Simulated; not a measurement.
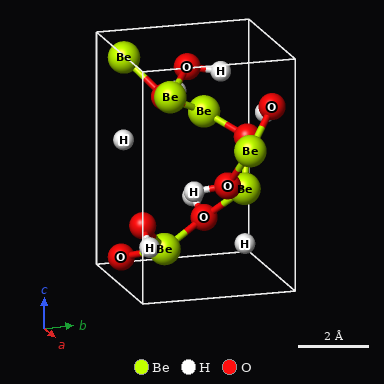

This ball-and-stick model is shown slightly off an axis. The outline marks the conventional unit cell.

Size of the cell: a = 4.47 Å, b = 4.61 Å, c = 6.96 Å, α = 90.00°, β = 90.00°, γ = 90.00°.

The composition is BeH2O2.

> What space-group symmetry does the structure have?

P2_12_12_1 (No. 19), with Be on 4a, H on 4a, H on 4a, O on 4a and O on 4a.

> Which atoms are bonded to H?

One O at about 1.0 Å.

> In how many dimensions do the bonds extend?

The bonds build a three-dimensional framework.

Its origin is a structure listed in the Materials Project. Earlier steps of the study may have refined or changed the cell and positions. It was run through an electronic-structure code as a DFT input.

The run behind this (20 atoms in its input) took 36 s (wall time) on one thread of Arm Neoverse V2. The host was shared with other jobs. The program was a development build.
